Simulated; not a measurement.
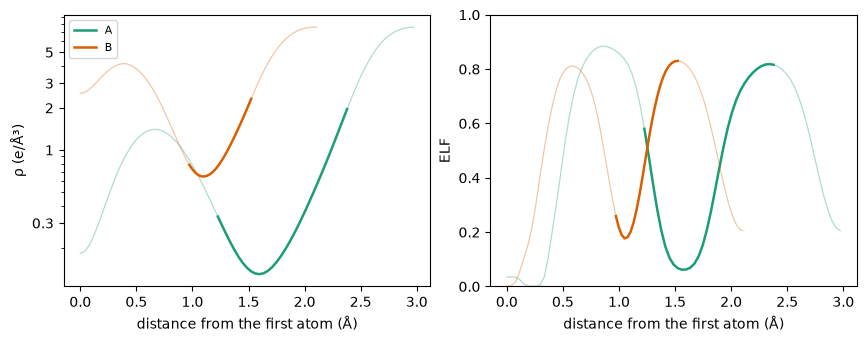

The picture shows: BaZrO3. Valence electron density and ELF along straight lines between neighbouring atoms. Thin, pale parts lie inside the atomic spheres.

Space group Pm-3m.

These are results of DFT r2SCAN, scalar-relativistic, plane waves, PAW, not measurements.

The density is the valence pseudo-density of a PAW calculation; it isn't the true density close to the nuclei.

Input file:

```
crystal:
  lattice:
    - [4.19134, 0.0, 0.0]
    - [0.0, 4.19134, 0.0]
    - [0.0, 0.0, 4.19134]
  atoms:
    - { symbol: Ba, position: [0.0, 0.0, 0.0] }
    - { symbol: Zr, position: [0.5, 0.5, 0.5] }
    - { symbol: O, position: [0.0, 0.5, 0.5] }
    - { symbol: O, position: [0.5, 0.0, 0.5] }
    - { symbol: O, position: [0.5, 0.5, 0.0] }
scf:
  occupations: { method: fixed }
output:
  forces: true
  stress: true
  eigenvalues: true
  write_density: true
  write_potential: true
  elf: true
  volumetric_format: npy
hamiltonian:
  xc: r2scan
basis:
  ecutwfc: 560
kpoints:
  mp_grid: { grid: [8, 8, 8] }
relax:
  f_tol: 0.002
  max_steps: 60
  cell: { stress_tol: 0.01, p_target: 0 }
```

Run with:

```sh
dft run input.yaml --threads 8 --pin off --max-ram 24576MiB --backend cpu --events-out ev --progress --plain --runs-dir out
```

Below, planes, directions and counts refer to the conventional cell (a = 4.21 Å, b = 4.21 Å, c = 4.21 Å, α = 90.00°, β = 90.00°, γ = 90.00°).

The fields are those of the run's last geometry, not of the input's.

### Which curve belongs to which contact (Ba–O and Zr–O)? The first atom named is at distance zero.

Curve A: Ba–O (2.97 Å): ρ is about 0.14 e/Å³ halfway; the ELF is about 0.10 at the midpoint; a largely ionic contact. Curve B: Zr–O (2.10 Å): ρ is about 0.66 e/Å³ halfway; the ELF peaks at about 0.85 in the valence shell of O, 0.6 Å from its nucleus, and drops to about 0.20 between the two atoms (no shared electron pair shows on this line).

Cost: the r2SCAN cell relaxation behind this (5 atoms in its input) took 7.5 s of wall time on 8 threads of Intel Xeon Platinum 8488C (Sapphire Rapids), with a peak memory of 0.81 GiB. The host was shared, so the time is rough. The program was a development build.
